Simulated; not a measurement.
Field-gradient calculation of NiSi (part 1 of 2)

The run: field-gradient calculation of NiSi (P-1, 4 atoms in the cell). Method and program: DFT, LDA, PAW with the program's default frozen-core files, scalar-relativistic, spin-polarised.

The structure derives from an entry of the Crystallography Open Database. It belongs to a series of runs on one base structure; here: equal xy, yz and zx shear strains of -3 %, PAW files. Figures and captions count atoms from 1; the log counts them from 0 in places.

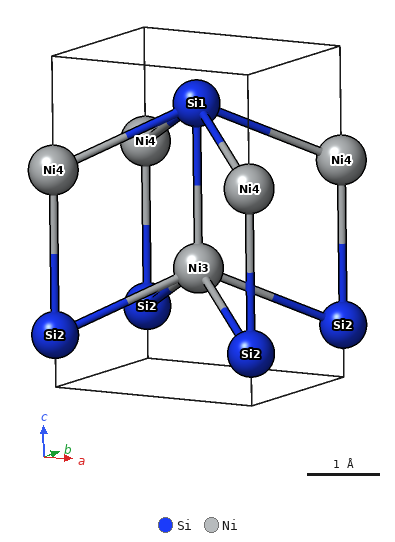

**Figure 1.** The structure (ball-and-stick view of the cell of the calculation, seen slightly off an axis; atoms are numbered from 1 in the order of the input). An atom can appear more than once, as a periodic image.

## Results in brief

| quantity | value |
| --- | --- |
| outcome | converged |
| space group (tolerance 0.01 Å) | P-1 (2) |
| electrons treated | 44 |
| free energy | −12766.1438 eV |
| Fermi energy | 15.382 eV |
| net moment of the cell | 0.00 μB |
| integrated absolute moment | 0.00 μB |
| pressure | −9.38 GPa |
| field gradient V_zz (10²¹ V/m²) | Si −3.46, Si −3.46, Ni −1.53, Ni −1.53 |
| largest force (length of the vector) | 0.196 eV/Å |
| hardware | 1 thread of Intel Xeon (Sapphire Rapids), 64 GiB of memory available, shared host |
| wall time | 64 s |
| peak memory | 0.98 GiB |

The program warns: starting moments were lost or changed. The cell is under a tension of 9.4 GPa at this level, so it is not at its volume of zero pressure.

## The input
```yaml
crystal:
  lattice:
    - [3.02662, -0.0453993, -0.0453993]
    - [-0.0491025, 3.2735, -0.0491025]
    - [-0.0704664, -0.0704664, 4.69776]
  atoms:
    - { symbol: Si, position: [0.5, 0.5, 0.8423] }
    - { symbol: Si, position: [0.0, 0.0, 0.1577] }
    - { symbol: Ni, position: [0.5, 0.5, 0.34422], spin: 1.5 }
    - { symbol: Ni, position: [0.0, 0.0, 0.65578], spin: 1.5 }
magnetization:
  spin_polarized: true
kpoints:
  mp_grid: { grid: [11, 10, 7] }
scf:
  occupations: { method: fermi_dirac, width: 0.05 }
hamiltonian:
  xc: lda
  pseudopotentials: { kind: paw }
output:
  forces: true
  stress: true
  eigenvalues: true
  efg: { contact_densities: true }
  write_density: true
  write_potential: true
  elf: true
  volumetric_format: npy
```

Run as:
```bash
dft run input.yaml --threads 1 --pin off --max-ram 6144MiB --backend cpu --events-out ev --progress --plain --runs-dir out
```

## Log
```
Engine: dft, x86_64-unknown-linux-gnu
Pseudopotentials: kind: paw
Pseudopotential: Si, paw, valence charge 4, recommended cutoff 420 eV (normal), Si.paw
Pseudopotential: Ni, paw, valence charge 18, recommended cutoff 420 eV (normal), Ni.paw
Functional definition: SPW92
  exchange = slater_x
  correlation = pw_c
Crystal: 4 atoms, lattice volume = 46.512 Å³
Basis set: ecut = 420 eV, 903 PW (Γ)
Bands: 29, of which v1, the nominal top of the filled ones, is band 22 counted from 1 (21 counted from 0)
Symmetry: 2 space group operations
Space group: P-1 (ITA 2), of the structure as read, at distance tolerance 3.6e-5 Å
Magnetic group: BNS 2.4 (UNI 4), of the structure as read, at distance tolerance 3.6e-5 Å
k-points: 386 of 770
Non-local potential: Si, projectors of the file, l = 0: 2, l = 1: 2, l = 2: 2
Non-local potential: Ni, projectors of the file, l = 0: 3, l = 1: 2, l = 2: 3, l = 3: 1
PAW form: soft (Blöchl's): semilocal exchange-correlation on the pseudo side does not see the compensation charge
PAW frozen core: Si, regenerated for the run's functional, and the local potential with it (the file was generated under x = pbe(κ = 0.804, μ = 0.2195149727645171), c = pbe(β = 0.06672455060314922))
PAW frozen core: Ni, regenerated for the run's functional, and the local potential with it (the file was generated under x = pbe(κ = 0.804, μ = 0.2195149727645171), c = pbe(β = 0.06672455060314922))
PAW one-centre angular grid: Si, 110 points (default); XC on 64 Gauss nodes
PAW one-centre angular grid: Ni, 590 points (default); XC on 64 Gauss nodes
Initial density: superposition of atomic densities (chi_scale 0.1, normalization cell)
Starting moments: Σ|m| = 3 μB on 2 of 4 sites
Initial wavefunctions: pseudopotential atomic-orbital guess
Functional: x = slater, c = lda
SCF iter   1: F=—  HF=-12764.184981 eV  |F-HF|=—  |Δ(HF+E_count)|=         —  Δρ=1.73e-1 (↑1.73e-1 ↓1.05e-1)  dr2=1.81e0  dr2_m=7.95e0  M=0.085 μB ∫|m|=0.278 μB  β_m=0.30  ethr=3.10e-3  ⟨swp⟩=5.8  Hψ=89158  notcnv=0
Mixer restart at iter 1: flushing history
preconditioner: auto → Kerker (q_TF=auto, 2.703 Å⁻¹)  [metal: Δε(μ)=0.004 eV  Ē_g=8.206 eV  σ=0.050 eV  W_gap=0.02  n_scr=16 (ndim 8)  ℏωp=28.8 eV  f_vac=0.000  D(μ)=0.90/eV (n_scr^D=2)]
spin=Collinear: Kerker preconditioning applied to the charge; magnetization (m = ρ↑ − ρ↓) channel mixes plain (no charge-response kernel on spin).
SCF iter   2: F=—  HF=-12763.352200 eV  |F-HF|=—  |Δ(HF+E_count)|=   8.33e-1  Δρ=1.16e-1 (↑8.12e-2 ↓1.16e-1)  dr2=8.94e-1  dr2_m=4.06e0  M=0.088 μB ∫|m|=0.220 μB  β_m=0.54  ethr=3.10e-3  ⟨swp⟩=2.1  Hψ=39976  notcnv=0  defer=1056
SCF iter   3: F=—  HF=-12765.798263 eV  |F-HF|=—  |Δ(HF+E_count)|=    2.45e0  Δρ=5.53e-2 (↑5.53e-2 ↓3.56e-2)  dr2=2.58e-1  dr2_m=8.25e-1  M=0.040 μB ∫|m|=0.115 μB  β_m=0.68  ethr=2.03e-3  ⟨swp⟩=3.2  Hψ=46959  notcnv=0  defer=1061
SCF iter   4: F=—  HF=-12766.275487 eV  |F-HF|=—  |Δ(HF+E_count)|=   4.77e-1  Δρ=2.49e-2 (↑2.07e-2 ↓2.49e-2)  dr2=9.32e-1  dr2_m=2.13e-3  M=0.001 μB ∫|m|=0.018 μB  β_m=0.69  ethr=5.86e-4  ⟨swp⟩=2.6  Hψ=46686  notcnv=0  defer=1124
SCF iter   5: F=—  HF=-12766.134798 eV  |F-HF|=—  |Δ(HF+E_count)|=   1.41e-1  Δρ=5.24e-3 (↑4.11e-3 ↓5.24e-3)  dr2=1.92e-2  dr2_m=2.17e-4  M=-0.002 μB ∫|m|=0.002 μB  β_m=0.85  ethr=5.86e-4  ⟨swp⟩=3.0  Hψ=39814  notcnv=0  defer=1123
SCF iter   6: F=—  HF=-12766.143616 eV  |F-HF|=—  |Δ(HF+E_count)|=   8.82e-3  Δρ=8.84e-4 (↑8.84e-4 ↓6.24e-4)  dr2=1.33e-3  dr2_m=1.15e-4  M=0.001 μB ∫|m|=0.002 μB  β_m=0.92  ethr=4.37e-5  ⟨swp⟩=2.0  Hψ=40194  notcnv=0  defer=1126
SCF iter   7: F=—  HF=-12766.143722 eV  |F-HF|=—  |Δ(HF+E_count)|=   1.06e-4  Δρ=4.73e-4 (↑4.73e-4 ↓3.11e-4)  dr2=1.94e-4  dr2_m=3.29e-6  M=0.000 μB ∫|m|=0.000 μB  β_m=0.96  ethr=3.02e-6  ⟨swp⟩=2.5  Hψ=32044  notcnv=0  defer=1126
SCF iter   8: F=—  HF=-12766.143765 eV  |F-HF|=—  |Δ(HF+E_count)|=   4.26e-5  Δρ=1.22e-4 (↑1.22e-4 ↓9.44e-5)  dr2=1.57e-5  dr2_m=9.51e-8  M=0.000 μB ∫|m|=0.000 μB  β_m=0.97  ethr=4.41e-7  ⟨swp⟩=2.0  Hψ=30205  notcnv=0  defer=1126
SCF iter   9: F=—  HF=-12766.143764 eV  |F-HF|=—  |Δ(HF+E_count)|=   4.81e-7  Δρ=2.20e-5 (↑1.71e-5 ↓2.20e-5)  dr2=6.93e-7  dr2_m=3.14e-9  M=-0.000 μB ∫|m|=0.000 μB  β_m=0.97  ethr=3.58e-8  ⟨swp⟩=2.0  Hψ=31547  notcnv=0  defer=1126
SCF iter  10: F=—  HF=-12766.143764 eV  |F-HF|=—  |Δ(HF+E_count)|=   2.59e-8  Δρ=1.56e-5 (↑1.53e-5 ↓1.56e-5)  dr2=3.68e-7  dr2_m=1.56e-11  M=-0.000 μB ∫|m|=0.000 μB  β_m=0.98  ethr=1.58e-9  ⟨swp⟩=2.2  Hψ=31014  notcnv=0  defer=1126
SCF iter  11: F=—  HF=-12766.143764 eV  |F-HF|=—  |Δ(HF+E_count)|=   1.60e-8  Δρ=5.31e-6 (↑5.31e-6 ↓4.93e-6)  dr2=3.65e-8  dr2_m=1.69e-11  M=-0.000 μB ∫|m|=0.000 μB  β_m=0.88  ethr=8.37e-10  ⟨swp⟩=1.3  Hψ=24850  notcnv=0  defer=1126
SCF iter  12: F=-12766.143764 eV  HF=-12766.143764 eV  |F-HF|=1.07e-8  |Δ(HF+E_count)|=   2.92e-9  Δρ=2.82e-6 (↑2.70e-6 ↓2.82e-6)  dr2=1.13e-8  dr2_m=1.49e-12  M=-0.000 μB ∫|m|=0.000 μB  ethr=8.30e-11  ⟨swp⟩=10.3  Hψ=146211  notcnv=0
SCF 1 converged in 12 iterations: F = -12766.143764 eV  dr2 = 1.13e-8
  greatest PAW one-centre occupation: 1.002 electrons in one spin orbital (limit 2), on the Ni atom at site 3 (counted from 0), in its partial waves of l = 1
```

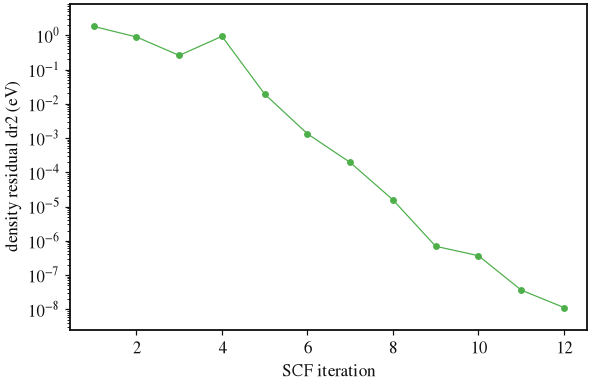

**Figure 2.** Convergence of the self-consistent field: density residual dr2 against the SCF iteration. The residual comes down, with one marked jump up, by a factor of about 4, at step 4.

```
WARN: the starting moments were not kept: the SCF closed with an absolute magnetisation of 1.0e-6 μB, where they sum to 3 μB in size (2 sites). That is at most 0.1 of that sum. Measured as dr2_m measures the in/out step, that magnetisation stands 5.9e-13 eV from none, at or under the dr2_threshold of 1.0e-7 eV: it is no larger than a step whose dr2_m would equal this threshold. The system may hold no moment; this SCF shows only that its start led to no more than that. To try another start: raise the starting moments (crystal.atoms[].spin, magnetization.per_species, magnetization.initial_magnetization, or on a non-collinear deck that types none of these the spinor_matrix: blocks that start its atoms; where the total moment is fixed, keep their sum and leave initial_magnetization as it is; typed ones take the place of any that the run laid by itself, positive ones on a crystal's lanthanoids without a Hubbard term where scf.initial_density.shell_occupations: [] is typed) or, if the notice of its spin-set hold's release reads "site moments contracting" or "site moments show no strong build", lengthen the hold (scf.mixing.spin_hold: { on: { confirm: 4 } }). Each may lead to a state that holds a moment. A second SCF, from the converged charge density, with the starting moments and any scf.initial_density.shell_occupations laid on it anew, would have followed, and was not run: the deck does not ask for one (magnetization.retry_lost_moments is false, the default). To let it run, set magnetization.retry_lost_moments: true and run the deck again, where that key's refused combinations let it; where memory then withholds it, that run's warning says so.
SCF converged after 12 iterations
Magnetization: -0.0000 μB (22.0000 up, 22.0000 down)
Absolute magnetization: 0.0000 μB (∫|ρ↑−ρ↓|, with the PAW one-centre terms)
Spin contamination: 0.0000 ħ² per cell (⟨S²⟩ above its minimum at these occupations)
Per-site moments (μB) at R_I (Å): [(8.266158779199374e-8, 0.961004943253425), (8.266158768031173e-8, 0.961004943253425), (-2.542975994814499e-7, 0.961004943253425), (-2.542975992546755e-7, 0.961004943253425)]
Free energy (F): -12766.143764 eV
Harris-Foulkes:  -12766.143764 eV  (|F-HF|=1.07e-8)
Internal energy: -12766.132525 eV  (E = F + TS)
E sigma→0 (E₀):  -12766.138145 eV
Entropy (-TS):   -0.011239 eV (-2.810 meV/atom)
Fermi energy:    15.381828 eV
--- Per-component energies (eV) ---
  E_band       = -618.111231
  E_kinetic    = 658.986472
  E_local      = -8964.048278  (includes V_loc(G=0)·N_el)
  E_nonlocal   = 1330.080239
  E_hartree    = 3869.361703
  E_xc         = -283.873389
  E_vxc        = -319.990592  (∫ρ·V_xc dr)
  E_paw        = -4100.843893  (= ΣΔE_a)
  E_vpaw       = -1061.876680  (= ΣTr[D̂ρ^β])
  E_aug_tail   = 0.000980  (compensation charges beyond the density's cutoff)
  E_ewald      = -5276.833261
  E_core_change = 1.036902  (= ΣΔE_core)
  E_smearing   = -0.011239  (= −TS)
  E_closure    = 0.000000  (closes the sum)
  Σ components = -12766.143764   (vs F -12766.143764, Δ=0.00e0)
--- Forces (eV/Å), atoms counted from 1 ---
  atom   1  Si     0.00254542     0.01342221    -0.17895193
  atom   2  Si    -0.00254542    -0.01342221     0.17895193
  atom   3  Ni     0.07802618     0.03530949    -0.17667730
  atom   4  Ni    -0.07802618    -0.03530949     0.17667730
  max |Σ_I F_I| component: 0.00e0 eV/Å
--- Stress (GPa, compression-positive) ---
       -8.519861       3.463211       3.838495
        3.463211      -8.984206       3.775016
        3.838495       3.775016     -10.626414
  P = ⅓ Tr σ = -9.3768 GPa (-93.768 kbar)
--- PAW observables at the nuclei: V_zz in 10²¹ V/m², potentials from the cell's mean, atoms counted from 1 ---
  atom   1  Si V_zz =    -3.460455   η = 0.6532   by run symmetry: allowed
            electrostatic potential = -1366.666806 V   contact ρ = 12692.663856 e/Å³   contact ρ_s (e/Å³): all electrons +0.000000, valence +0.000000
  atom   2  Si V_zz =    -3.460455   η = 0.6532   by run symmetry: allowed
            electrostatic potential = -1366.666806 V   contact ρ = 12692.663856 e/Å³   contact ρ_s (e/Å³): all electrons +0.000000, valence +0.000000
  atom   3  Ni V_zz =    -1.526763   η = 0.4772   by run symmetry: allowed
            electrostatic potential = -3573.375149 V   contact ρ = 129695.877239 e/Å³   contact ρ_s (e/Å³): all electrons -0.000001, valence -0.000002
  atom   4  Ni V_zz =    -1.526763   η = 0.4772   by run symmetry: allowed
            electrostatic potential = -3573.375149 V   contact ρ = 129695.877239 e/Å³   contact ρ_s (e/Å³): all electrons -0.000001, valence -0.000002
```
